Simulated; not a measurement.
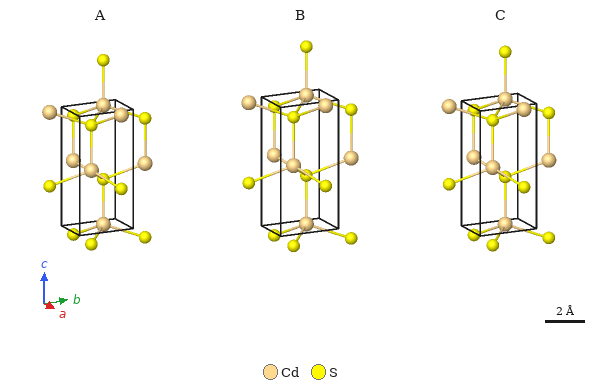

3 geometries from one relaxation of crystalline CdS (a generated structure, set up in P6_3mc) (coarse preliminary run), in shuffled order. Style: ball-and-stick. Shown: the cell of the calculation, slightly off an axis.

Case: O → S, Zn → Cd on all its sites, cell and atoms relaxed.

All numbers below come from DFT r2SCAN, scalar-relativistic, plane waves, PAW. Set-up: plane-wave cutoff 500 eV; k-point mesh 6 × 6 × 4; occupations gaussian; smearing width 0.1 eV; no spin polarisation; cell and atoms relaxed; force threshold 0.05 eV/Å; at most 60 steps.

Q: Order the frames from highest to lowest energy.

A: A, C, B. They are steps 0, 1, 4, at +273 meV per atom, +34.7 meV per atom relative to the last. The largest moves relative to the cell, 0.009 Å, are those of Cd and S atoms. Largest moves by element: S 0.009 Å, Cd 0.009 Å. Cell: a = b 3.883 → 4.167 Å (+7.3 %), c 6.256 → 6.773 Å (+8.3 %). Volume +24.7 %. Some distances before and after: Cd–S 2.374 → 2.552 Å. The space group stays P6_3mc (No. 186). After 3 accepted moves (4 points after the start) the energy has fallen by 273 meV per atom. Largest force component: 0.014 eV/Å at the start, 0.00049 eV/Å at the end. The pressure goes from 21.42 to −0.13 GPa. At 1 point the geometry stayed and the basis and grid were re-selected for the new cell (energy shift of 2.6 meV per atom at most each time). Cost: 97 s on 1 thread of Intel(R) Xeon(R) Processor @ 2.50GHz (Skylake/Cascade Lake) (shared host), peak memory 0.58 GiB.
